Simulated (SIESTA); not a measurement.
## A series of single points on MgS

System: MgS (F-43m, 2 atoms in the cell).
Method: Kohn-Sham DFT of a periodic cell, LDA, PseudoDojo 0.4 standard, converted to PSML, no spin polarisation (SIESTA 5.4.2).

The 7 runs differ only in the geometry, by an even scaling of the cell at fixed fractional positions. The structure derives from a Materials Project entry.

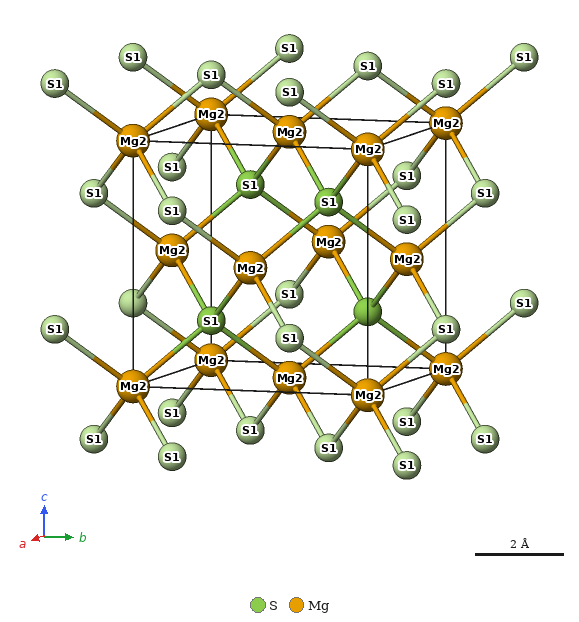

Figure 1. The structure of run 4 (ball-and-stick view of the cell 4 times as large as that of the calculation, set on its symmetry axes, seen slightly off an axis; neighbours outside the cell are drawn fainter; atoms are numbered from 1 in the order of the input). An atom can appear more than once, as a periodic image.

### Input of run 4
```
SystemName                      MgS
SystemLabel                     MgS
NumberOfSpecies                 2
NumberOfAtoms                   2
%block ChemicalSpeciesLabel
  1  16 S
  2  12 Mg
%endblock ChemicalSpeciesLabel

LatticeConstant                 1.0 Ang
%block LatticeVectors
     0.0000000000     2.8331200468     2.8331200468
     2.8331200468     0.0000000000     2.8331200468
     2.8331200468     2.8331200468     0.0000000000
%endblock LatticeVectors
AtomicCoordinatesFormat         Fractional
%block AtomicCoordinatesAndAtomicSpecies
     0.2500000000     0.2500000000     0.2500000000  1  S
     0.0000000000     0.0000000000     0.0000000000  2  Mg
%endblock AtomicCoordinatesAndAtomicSpecies

%block kgrid.MonkhorstPack
    8   0   0  0.0
    0   8   0  0.0
    0   0   8  0.0
%endblock kgrid.MonkhorstPack
XC.Functional                   LDA
XC.Authors                      PW92
PAO.BasisSize                   DZP
PAO.EnergyShift                 0.003 Ry
Mesh.Cutoff                     800 Ry
OccupationFunction              FD
ElectronicTemperature           0.05 eV
MaxSCFIterations                120
SCF.MustConverge                false
SCF.Mixer.Method                Pulay
SCF.Mixer.Weight                0.25
SCF.Mixer.History               8
SCF.DM.Tolerance                5.0e-05
SCF.H.Tolerance                 1.0e-03 eV
WriteForces                     true
Charge.Mulliken                 end
BandLinesScale                  ReciprocalLatticeVectors
%block BandLines
    1    0.000000   0.000000   0.000000  \Gamma
   12    0.500000   0.000000   0.500000  X
    6    0.500000   0.250000   0.750000  W
    4    0.375000   0.375000   0.750000  K
   13    0.000000   0.000000   0.000000  \Gamma
   11    0.500000   0.500000   0.500000  L
    8    0.625000   0.250000   0.625000  U
    4    0.500000   0.250000   0.750000  W
    9    0.500000   0.500000   0.500000  L
    8    0.375000   0.375000   0.750000  K
    1    0.625000   0.250000   0.625000  U
    4    0.500000   0.000000   0.500000  X
%endblock BandLines
%block PAO.Basis
  Mg 4
  n=2 0 2
    2.614 0.000
  n=3 0 2
    8.196 0.000
  n=2 1 2
    2.949 0.000
  n=3 1 1
    8.196
%endblock PAO.Basis
```

Command:
```bash
siesta MgS.fdf > MgS.out 2>&1
```

Run 5 has the same physical settings and fractional positions; its lattice vectors (Å) are:
```
   0.000000    2.851883    2.851883
   2.851883    0.000000    2.851883
   2.851883    2.851883    0.000000
```

### Results, with one run withheld

| run | volume per atom (Å³) | free energy per atom, from the lowest run given (meV) | pressure (GPa) | gap on the mesh (eV) |
| --- | --- | --- | --- | --- |
| 1 | 21.376 | 13.17 | 3.65 | 3.50 |
| 2 | 21.831 | 4.95 | 2.17 | 3.39 |
| 3 | 22.285 | 0.69 | 0.85 | 3.29 |
| 4 | 22.740 | 0.00 | −0.34 | 3.19 |
| 5 | 23.195 | ? | ? | ? |
| 6 | 23.650 | 8.08 | −2.42 | 3.00 |
| 7 | 24.105 | 16.21 | −3.30 | 2.91 |

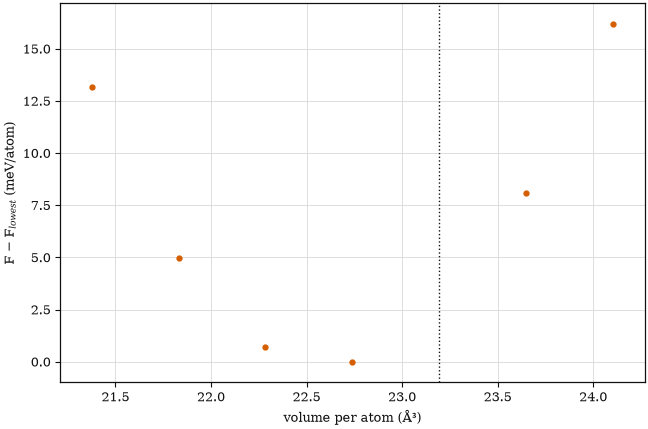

Figure 2. Free energy per atom of the runs given; the dotted line marks run 5.

What should run 5 give?

A cubic polynomial in V^(−2/3) (the Birch–Murnaghan form), fitted to the 6 runs given, misses them by at most 0.01 meV per atom. With x = V^(−2/3) − 0.12499 Å⁻², it reads F = −0.13487 − 122.75 x + 5.9258e+05 x² + 75921 x³ (meV per atom). At run 5 it gives 2.57 meV per atom, and the run itself gives 2.57. The slope of the fit gives a pressure −dF/dV of −1.44 GPa there, and the run prints −1.44 GPa. The fit has its minimum at 22.602 Å³ per atom, where V d²F/dV² gives 58.4 GPa: the bulk modulus at this level, since symmetry fixes the shape and the positions. The gap on the mesh goes, without turning, from 3.50 eV in run 1 to 2.91 eV in run 7; run 5 has 3.09 eV. These are gaps of this functional on this mesh, which can miss the band edges; they aren't the measured gap.

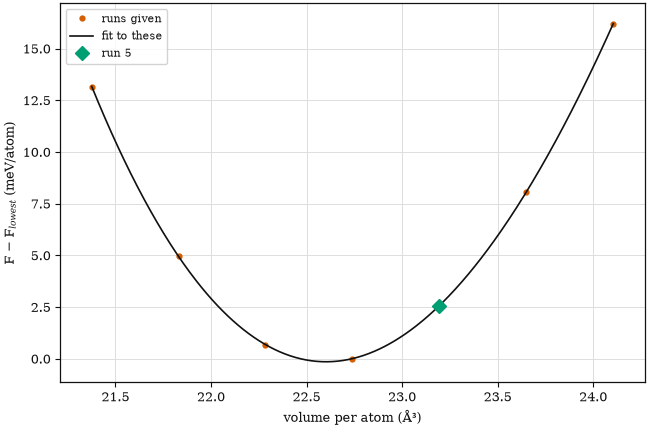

Figure 3. The fit and the withheld run.

### Some lines of the output (run 5)
```
[...]
outcell: Cell volume (Ang**3)        :     46.3901
stepf: Fermi-Dirac step function
siesta: Etot    =     -1915.468709
siesta: FreeEng =     -1915.468709
        iscf     Eharris(eV)        E_KS(eV)     FreeEng(eV)     dDmax    Ef(eV) dHmax(eV)
siesta: E_KS(eV) =            -1916.0775
siesta: E_KS - E_eggbox =     -1916.0775
siesta: Etot    =     -1916.077474
siesta: FreeEng =     -1916.077474
siesta:         Fermi =      -4.476152
siesta: Cell volume =         46.390078 Ang**3
    Orbital volume contribution        =           1.609971 eV
```

Notes: Points of doubt noted for this run: mulliken charges mean little with such far-reaching orbitals. With a small basis of atomic orbitals these values can differ much from converged plane-wave results.

Wall time of the runs with 2 atoms in the input: LDA single point (6 runs), 17 to 20 s each; LDA band structure, 19 s. They ran on one thread of Arm Neoverse V1. Each time covers all that its run computed. The hosts were shared with other jobs, which can slow a run.
